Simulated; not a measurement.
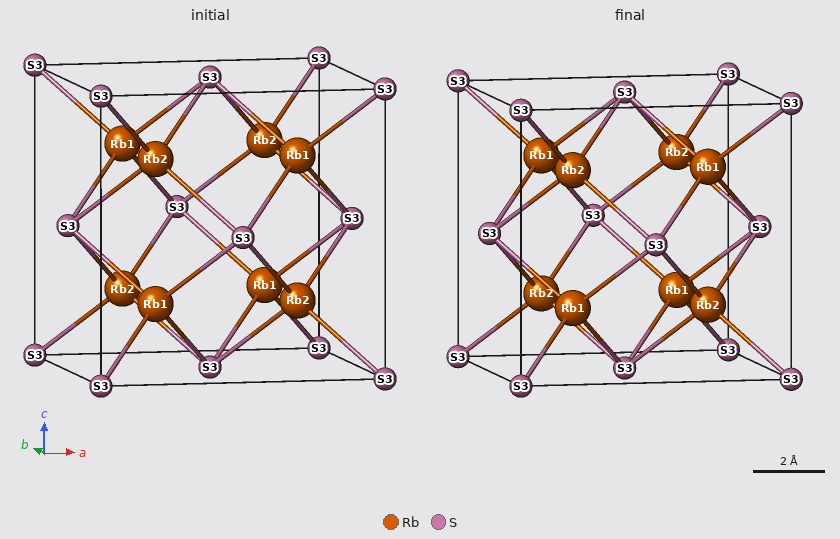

The structure of crystalline Rb2S (a generated structure, set up in Fm-3m) before (left) and after (right) a relaxation, at one scale.

A ball-and-stick model of the conventional cell (4 times the calculation's cell), seen slightly off an axis. Lengths and directions refer to the drawn axes.

Case: Te → S on all its sites, cell and atoms relaxed.

Theory: DFT PBE, scalar-relativistic, plane waves, PAW. Settings: plane-wave cutoff 420 eV; k-point mesh 6 × 6 × 6; occupations gaussian; smearing width 0.02 eV; no spin polarisation; cell and atoms relaxed; force threshold 0.01 eV/Å; at most 60 steps.

### Summarise the run.

No atom moves by more than 0.005 Å relative to the cell. The drawn cell changes as follows: a = b = c 8.252 → 7.849 Å (−4.9 %); the volume changes by −13.9 %. Some distances before and after: Rb1–S3 3.573 → 3.399 Å. The space group stays Fm-3m (No. 225). The energy falls by 42.1 meV per atom in 3 accepted moves (4 points after the start). All forces vanish by symmetry, so only the cell relaxes. The pressure goes from −1.73 to −0.10 GPa. At 1 point the geometry stayed and the basis and grid were re-selected for the new cell (energy shift of less than 0.05 meV per atom at most each time). The run took of the order of 10 core-seconds on a shared host.
